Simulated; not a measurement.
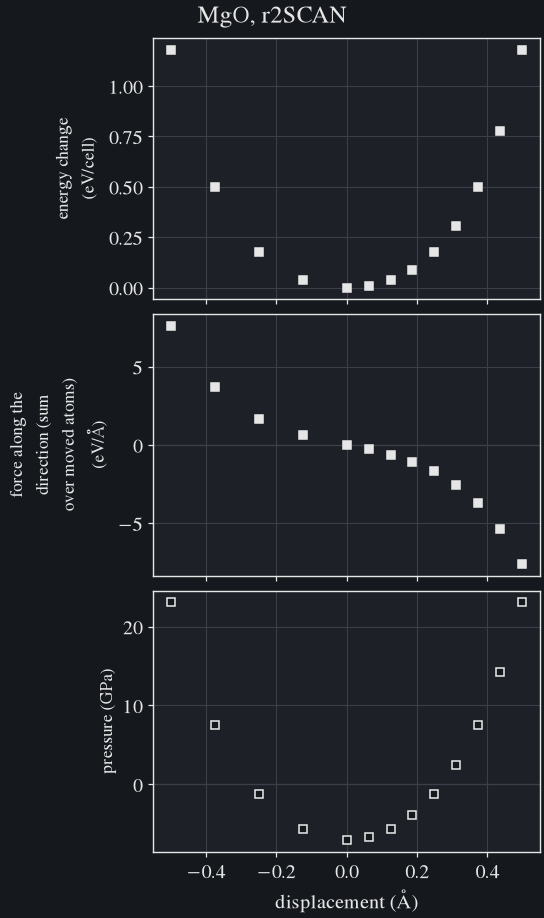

Computed with an electronic-structure code: all atoms of one element of a crystal moved along a line, all else fixed, by plane-wave density functional theory with PAW datasets, free energies less that of the undisturbed cell, pressure positive in compression; scalar-relativistic. Level: r2SCAN, no spin polarisation.

```json
{"setting": "wave cutoff", "value": "500 eV"}
{"setting": "k mesh", "value": "10×10×10"}
{"setting": "occupations", "value": "Gaussian"}
{"setting": "smearing width", "value": "0.05 eV"}
{"setting": "k shift", "value": "(0, 0, 0) (mesh steps)"}
{"setting": "start", "value": "as given"}
{"setting": "moved element", "value": "Mg"}
{"setting": "direction", "value": "(0, 1, 0) (Cartesian unit vector)"}
```

Starting cell:
```
CELL_PARAMETERS angstrom
0.00000 2.13515 2.13515
2.13515 0.00000 2.13515
2.13515 2.13515 0.00000
ATOMIC_POSITIONS crystal
Mg 0.00000 0.00000 0.00000
O 0.50000 0.50000 0.50000
```

Figure. Energy change, force along the direction (sum over moved atoms) and pressure against displacement for MgO, space group Fm-3m (No. 225).

The points at displacement −0.375, −0.125, 0.25 and 0.5 follow from computed ones by symmetry.

The energy rises on both sides of the starting structure, which is therefore the lowest of these points. The energy change is 1.18 eV/cell at displacement −0.5000 Å and 1.18 eV/cell at 0.5000 Å; the lowest computed point is at displacement 0.0000 Å (0.00 eV/cell). The force along the direction (sum over moved atoms) falls from 7.6 eV/Å at displacement −0.5000 Å to −7.6 eV/Å at 0.5000 Å, and changes sign near 0.00 Å. The pressure goes from 23.1 GPa at displacement −0.5000 Å to 23.1 GPa at 0.5000 Å, not monotonically, with a low of −7.1 GPa at 0.0000 Å, and changes sign near −0.27 Å and 0.27 Å. The harmonic force constant k (E = k x²/2 near the start) is 4.47 eV/Å².

Caveats: reference crystal is not relaxed.

Time and hardware: 9 of the runs behind this (r2SCAN single point; inputs of 2 atoms) needed 3.8 to 5.3 s of wall time each (median 3.9 s), on one thread of Intel Xeon at 2.5 GHz (Skylake/Cascade Lake) or Intel Xeon at 2.7 GHz. Launch command: `dft run input.yaml --threads 1 --pin off --max-ram 2560MiB --backend cpu --events-out ev --progress --plain --runs-dir out`. The hosts were shared with other jobs. The program was a development build.
